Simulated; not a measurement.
# Run report: MoS2, single-point calculation (part 1 of 2)

System: MoS2 (slab, 27 atoms in the cell).
Method: DFT PBEsol, scalar-relativistic, plane waves, PAW, no spin polarisation.

The structure derives from an entry of the Crystallography Open Database. It belongs to a series of runs on one base structure; here: repeats removed: -2.

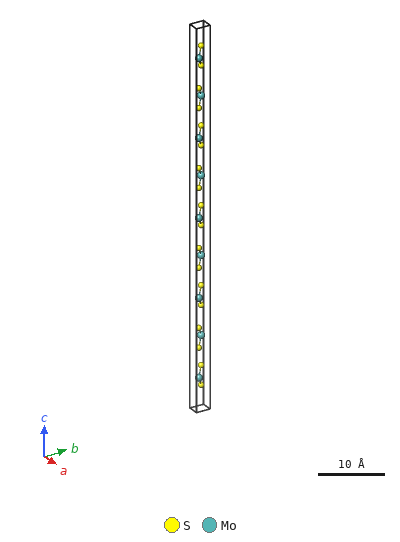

Fig. 1: The structure (ball-and-stick view of the cell of the calculation, with the vacuum cut short, seen slightly off an axis). An atom can appear more than once, as a periodic image. Near neighbours in the periodic cell (some may lie outside the picture): S has 3 Mo at 2.39 Å; Mo has 6 S at 2.39 Å.

**Summary**

- outcome: converged
- electrons treated: 234
- free energy: −60031.5053 eV
- vacuum level above the Fermi level, top face: 4.85 eV
- vacuum level above the Fermi level, bottom face: 4.85 eV
- Fermi energy: 8.413 eV
- gap on the k-point mesh: 1.09 eV
- vacuum level above the Fermi level (upper face): 4.85 eV
- largest force (length of the vector): 0.022 eV/Å
- hardware: 2 threads of AMD EPYC (Zen 3), 144 GiB of memory available, shared host
- wall time: 2 min (CPU time 4 min)
- peak memory: 1.7 GiB

**Input file**
```yaml
crystal:
  lattice:
    - [3.1414322221, 0.0, 0.0]
    - [-1.570716111, 2.7205601086, 0.0]
    - [0.0, 0.0, 68.4334702027]
  atoms:
    - { symbol: S, position: [0.3333333333, 0.6666666667, 0.1095954944] }
    - { symbol: Mo, position: [0.6666666667, 0.3333333333, 0.1323781524] }
    - { symbol: S, position: [0.3333333333, 0.6666666667, 0.1551608103] }
    - { symbol: S, position: [0.6666666667, 0.3333333333, 0.2015009563] }
    - { symbol: Mo, position: [0.3333333333, 0.6666666667, 0.2242836143] }
    - { symbol: S, position: [0.6666666667, 0.3333333333, 0.2470662722] }
    - { symbol: S, position: [0.3333333333, 0.6666666667, 0.2934064182] }
    - { symbol: Mo, position: [0.6666666667, 0.3333333333, 0.3161890762] }
    - { symbol: S, position: [0.3333333333, 0.6666666667, 0.3389717342] }
    - { symbol: S, position: [0.6666666667, 0.3333333333, 0.3853118801] }
    - { symbol: Mo, position: [0.3333333333, 0.6666666667, 0.4080945381] }
    - { symbol: S, position: [0.6666666667, 0.3333333333, 0.4308771961] }
    - { symbol: S, position: [0.3333333333, 0.6666666667, 0.477217342] }
    - { symbol: Mo, position: [0.6666666667, 0.3333333333, 0.5] }
    - { symbol: S, position: [0.3333333333, 0.6666666667, 0.522782658] }
    - { symbol: S, position: [0.6666666667, 0.3333333333, 0.5691228039] }
    - { symbol: Mo, position: [0.3333333333, 0.6666666667, 0.5919054619] }
    - { symbol: S, position: [0.6666666667, 0.3333333333, 0.6146881199] }
    - { symbol: S, position: [0.3333333333, 0.6666666667, 0.6610282658] }
    - { symbol: Mo, position: [0.6666666667, 0.3333333333, 0.6838109238] }
    - { symbol: S, position: [0.3333333333, 0.6666666667, 0.7065935818] }
    - { symbol: S, position: [0.6666666667, 0.3333333333, 0.7529337278] }
    - { symbol: Mo, position: [0.3333333333, 0.6666666667, 0.7757163857] }
    - { symbol: S, position: [0.6666666667, 0.3333333333, 0.7984990437] }
    - { symbol: S, position: [0.3333333333, 0.6666666667, 0.8448391897] }
    - { symbol: Mo, position: [0.6666666667, 0.3333333333, 0.8676218476] }
    - { symbol: S, position: [0.3333333333, 0.6666666667, 0.8904045056] }
basis:
  ecutwfc: 420
kpoints:
  mp_grid: { grid: [9, 9, 1] }
hamiltonian:
  xc: pbesol
scf:
  occupations: { method: gaussian, width: 0.05 }
output:
  forces: true
  stress: true
  eigenvalues: true
  write_density: true
  write_potential: true
  elf: true
  volumetric_format: npy
efield:
  axis: 3
  dipole_correction: true
  ramp_width: 0.04
```

Command:
```bash
dft run input.yaml --threads 2 --pin off --max-ram 5120MiB --backend cpu --events-out ev --progress --plain --runs-dir out
```

**The program's output**
```
Engine: dft, x86_64-unknown-linux-gnu
Pseudopotentials: kind: paw
Pseudopotential: S, paw, valence charge 6, recommended cutoff 420 eV (normal), S.paw
Pseudopotential: Mo, paw, valence charge 14, recommended cutoff 420 eV (normal), Mo.paw
Functional definition: PBEsol
  exchange = pbesol_x
  correlation = pbesol_c
Crystal: 27 atoms, lattice volume = 584.864 Å³
Basis set: ecut = 420 eV, 11305 PW (Γ), exchange–correlation on 48×48×960 points (8 copies of the dense FFT grid, shifted against one another)
Bands: 144, of which v1, the nominal top of the filled ones, is band 117 counted from 1 (116 counted from 0)
Symmetry: 6 space group operations
k-points: 12 of 81 (time reversal used)
Non-local potential: S, projectors of the file, l = 0: 2, l = 1: 2, l = 2: 2
Non-local potential: Mo, projectors of the file, l = 0: 3, l = 1: 2, l = 2: 2, l = 3: 1
PAW form: soft (Blöchl's): semilocal exchange-correlation on the pseudo side does not see the compensation charge
PAW frozen core: S, regenerated for the run's functional, and the local potential with it (the file was generated under x = pbe(κ = 0.804, μ = 0.2195149727645171), c = pbe(β = 0.06672455060314922))
PAW frozen core: Mo, regenerated for the run's functional, and the local potential with it (the file was generated under x = pbe(κ = 0.804, μ = 0.2195149727645171), c = pbe(β = 0.06672455060314922))
PAW one-centre angular grid: S, 110 points (default); XC on 64 Gauss nodes
PAW one-centre angular grid: Mo, 590 points (default); XC on 64 Gauss nodes
Initial density: superposition of atomic densities (neutral atoms: chi_scale 0, normalization atom), corrected by the library's trained network
Initial wavefunctions: pseudopotential atomic-orbital guess
Functional: x = pbesol(κ = 0.804, μ = 0.12345679012345678), c = pbesol(β = 0.046)
SCF iter   1: F=—  HF=-60031.489227 eV  |F-HF|=—  |Δ(HF+E_count)|=         —  Δρ=6.34e-3  dr2=2.71e-1  ethr=1.77e-3  p=0.000 e·Å  D=2.98e-13 V/Å  ΔV_dip=-0.00 eV  dr2_dipole=2.01e-6  V_vac-E_F(+/−)=4.78/4.79 eV  ⟨swp⟩=7.2  Hψ=7577  notcnv=0
efield: sawtooth ramp at fractional position 0.9800 (placed from the atoms, in the widest stretch of the axis that holds none; the zero of the levels goes with the place), width 0.0400; the density the first Hamiltonian is built on has a dipole p = 0.000 e·Å; the dipole correction subtracts the counter field D = 2.98e-13 V/Å, which shifts the + side's vacuum level by -0.00 eV against the − side's; the planar-averaged density in the ramp window peaks in size at 6.1e-5 e/Å³
preconditioner: auto → Resta (q_TF=auto, 2.342 Å⁻¹)  ε∞=7.2  [insulator: Δε(μ)=1.027 eV  Ē_g=7.830 eV  σ=0.050 eV  W_gap=1.00  n_scr=104 (ndim 8)  ℏωp=19.5 eV  f_vac=0.184  D(μ)=0.00/eV (n_scr^D=0)  ε∞_Penn≈7.2  vacuum switching on, ρ_ref=4.4e-3 e/Å³]
SCF iter   2: F=—  HF=-60031.495916 eV  |F-HF|=—  |Δ(HF+E_count)|=   6.69e-3  Δρ=3.38e-3  dr2=3.76e-2  ethr=1.16e-4  p=-0.000 e·Å  D=-8.10e-5 V/Å  ΔV_dip=0.01 eV  dr2_dipole=1.17e-6  V_vac-E_F(+/−)=4.90/4.90 eV  ⟨swp⟩=2.0  Hψ=2771  notcnv=0  defer=146
SCF iter   3: F=—  HF=-60031.502479 eV  |F-HF|=—  |Δ(HF+E_count)|=   6.56e-3  Δρ=1.75e-3  dr2=1.04e-2  ethr=1.61e-5  p=-0.000 e·Å  D=-1.92e-5 V/Å  ΔV_dip=0.00 eV  dr2_dipole=3.44e-9  V_vac-E_F(+/−)=4.87/4.87 eV  ⟨swp⟩=2.1  Hψ=2414  notcnv=0  defer=146
SCF iter   4: F=—  HF=-60031.505760 eV  |F-HF|=—  |Δ(HF+E_count)|=   3.28e-3  Δρ=3.08e-4  dr2=1.63e-3  ethr=4.43e-6  p=-0.000 e·Å  D=-6.61e-6 V/Å  ΔV_dip=0.00 eV  dr2_dipole=2.30e-9  V_vac-E_F(+/−)=4.85/4.85 eV  ⟨swp⟩=2.0  Hψ=2448  notcnv=0  defer=146
SCF iter   5: F=—  HF=-60031.505672 eV  |F-HF|=—  |Δ(HF+E_count)|=   8.80e-5  Δρ=1.27e-4  dr2=1.60e-4  ethr=6.98e-7  p=-0.000 e·Å  D=-5.34e-6 V/Å  ΔV_dip=0.00 eV  dr2_dipole=5.88e-10  V_vac-E_F(+/−)=4.86/4.86 eV  ⟨swp⟩=2.2  Hψ=2387  notcnv=0  defer=146
SCF iter   6: F=—  HF=-60031.505717 eV  |F-HF|=—  |Δ(HF+E_count)|=   4.48e-5  Δρ=3.84e-5  dr2=1.80e-5  ethr=6.83e-8  p=-0.000 e·Å  D=-1.78e-6 V/Å  ΔV_dip=0.00 eV  dr2_dipole=2.02e-9  V_vac-E_F(+/−)=4.85/4.85 eV  ⟨swp⟩=2.2  Hψ=2558  notcnv=0  defer=146
SCF iter   7: F=—  HF=-60031.505345 eV  |F-HF|=—  |Δ(HF+E_count)|=   3.72e-4  Δρ=1.31e-5  dr2=5.23e-6  ethr=7.68e-9  p=-0.000 e·Å  D=-7.05e-6 V/Å  ΔV_dip=0.00 eV  dr2_dipole=1.35e-8  V_vac-E_F(+/−)=4.85/4.85 eV  ⟨swp⟩=2.2  Hψ=2464  notcnv=0  defer=160
SCF iter   8: F=—  HF=-60031.505345 eV  |F-HF|=—  |Δ(HF+E_count)|=   6.82e-7  Δρ=9.91e-6  dr2=3.16e-6  ethr=2.23e-9  p=0.000 e·Å  D=4.45e-6 V/Å  ΔV_dip=-0.00 eV  dr2_dipole=1.26e-8  V_vac-E_F(+/−)=4.85/4.85 eV  ⟨swp⟩=2.0  Hψ=2328  notcnv=0  defer=160
SCF iter   9: F=—  HF=-60031.505345 eV  |F-HF|=—  |Δ(HF+E_count)|=   1.91e-7  Δρ=3.70e-6  dr2=2.37e-7  ethr=1.35e-9  p=-0.000 e·Å  D=-1.04e-6 V/Å  ΔV_dip=0.00 eV  dr2_dipole=1.27e-10  V_vac-E_F(+/−)=4.85/4.85 eV  ⟨swp⟩=2.1  Hψ=2160  notcnv=0  defer=164
SCF iter  10: F=—  HF=-60031.505345 eV  |F-HF|=—  |Δ(HF+E_count)|=   3.38e-8  Δρ=3.07e-6  dr2=1.43e-7  ethr=4.27e-11  p=-0.000 e·Å  D=-6.74e-7 V/Å  ΔV_dip=0.00 eV  dr2_dipole=8.44e-11  V_vac-E_F(+/−)=4.85/4.85 eV  ⟨swp⟩=16.8  Hψ=15093  notcnv=0
SCF iter  11: F=-60031.505345 eV  HF=-60031.505345 eV  |F-HF|=5.81e-9  |Δ(HF+E_count)|=   1.57e-8  Δρ=9.26e-7  dr2=1.69e-8  ethr=4.27e-11  p=-0.000 e·Å  D=-1.24e-7 V/Å  ΔV_dip=0.00 eV  dr2_dipole=4.32e-12  V_vac-E_F(+/−)=4.85/4.85 eV  ⟨swp⟩=9.1  Hψ=11605  notcnv=0
SCF 1 converged in 11 iterations: F = -60031.505345 eV  dr2 = 1.69e-8
  greatest PAW one-centre occupation: 0.999 electrons in one spin orbital (limit 2), on the Mo atom at site 7 (counted from 0), in its partial waves of l = 0
```

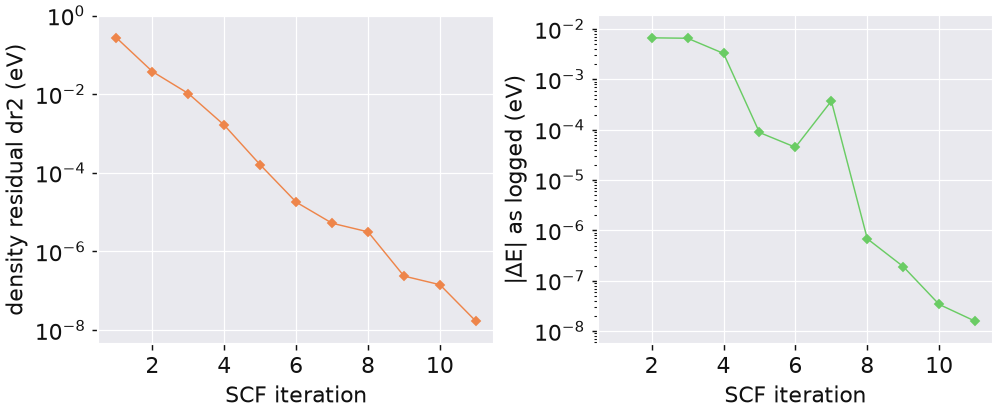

Fig. 2: Convergence of the self-consistent field: density residual dr2 and size of the energy change against the SCF iteration. The residual falls at every step.

```
SCF converged after 11 iterations
Free energy (F): -60031.505345 eV
Harris-Foulkes:  -60031.505345 eV  (|F-HF|=5.81e-9)
Internal energy: -60031.505345 eV  (E = F + TS)
E sigma→0 (E₀):  -60031.505345 eV
Fermi energy:    8.412796 eV
Dipole field:    D = -0.000002 V/Å  (p = -0.000006 e·Å, saw-weighted, corrected)
Work function:   Φ+ = 4.8456 eV   Φ− = 4.8455 eV
Levels:          The Fermi level and band energies are counted from a zero that moves with the ramp; work functions are not
--- Per-component energies (eV) ---
  E_band       = -2090.790974
  E_kinetic    = 5909.875105
  E_local      = -223144.014689  (includes V_loc(G=0)·N_el)
  E_nonlocal   = 1812.849549
  E_hartree    = 109182.947259
  E_xc         = -3382.274556
  E_vxc        = -3642.707381  (∫ρ·V_xc dr)
  E_paw        = -38807.243857  (= ΣΔE_a)
  E_vpaw       = -1392.664283  (= ΣTr[D̂ρ^β])
  E_aug_tail   = 0.000274  (compensation charges beyond the density's cutoff)
  E_efield     = 0.000000  (sawtooth field / dipole correction)
  E_vefield    = 0.000000  (∫n·V_field dr)
  E_ewald      = 88393.356788
  E_core_change = 2.998781  (= ΣΔE_core)
  E_smearing   = -0.000000  (= −TS)
  E_closure    = -0.000000  (closes the sum)
  Σ components = -60031.505345   (vs F -60031.505345, Δ=0.00e0)
--- Forces (eV/Å), atoms counted from 1 ---
  atom   1  S      0.00000000     0.00000000     0.02129897
  atom   2  Mo     0.00000000     0.00000000    -0.02233171
  atom   3  S      0.00000000     0.00000000     0.00131059
  atom   4  S     -0.00000000    -0.00000000     0.00036751
  atom   5  Mo    -0.00000000    -0.00000000    -0.00018830
  atom   6  S     -0.00000000    -0.00000000    -0.00070233
  atom   7  S      0.00000000     0.00000000     0.00069474
  atom   8  Mo    -0.00000000     0.00000000    -0.00001073
  atom   9  S      0.00000000     0.00000000    -0.00069402
  atom  10  S     -0.00000000    -0.00000000     0.00069334
  atom  11  Mo    -0.00000000    -0.00000000    -0.00000312
  atom  12  S      0.00000000    -0.00000000    -0.00069286
  atom  13  S      0.00000000     0.00000000     0.00069531
  atom  14  Mo     0.00000000     0.00000000     0.00000098
  atom  15  S      0.00000000     0.00000000    -0.00069532
  atom  16  S     -0.00000000    -0.00000000     0.00069192
  atom  17  Mo    -0.00000000    -0.00000000     0.00000556
  atom  18  S     -0.00000000    -0.00000000    -0.00069263
  atom  19  S      0.00000000     0.00000000     0.00069119
  atom  20  Mo     0.00000000     0.00000000     0.00001216
  atom  21  S      0.00000000     0.00000000    -0.00069186
  atom  22  S      0.00000000    -0.00000000     0.00070406
  atom  23  Mo    -0.00000000    -0.00000000     0.00019034
  atom  24  S     -0.00000000    -0.00000000    -0.00036989
  atom  25  S      0.00000000     0.00000000    -0.00130301
  atom  26  Mo     0.00000000     0.00000000     0.02233261
  atom  27  S      0.00000000     0.00000000    -0.02130713
  max |Σ_I F_I| component: 6.37e-6 eV/Å
--- Stress (GPa, compression-positive) ---
       -0.017093       0.000000       0.000000
        0.000000      -0.017093      -0.000000
        0.000000       0.000000      -0.019168
  P = ⅓ Tr σ = -0.0178 GPa (-0.178 kbar)
--- Band table (eV; the first three rows and the last of 12) ---
```
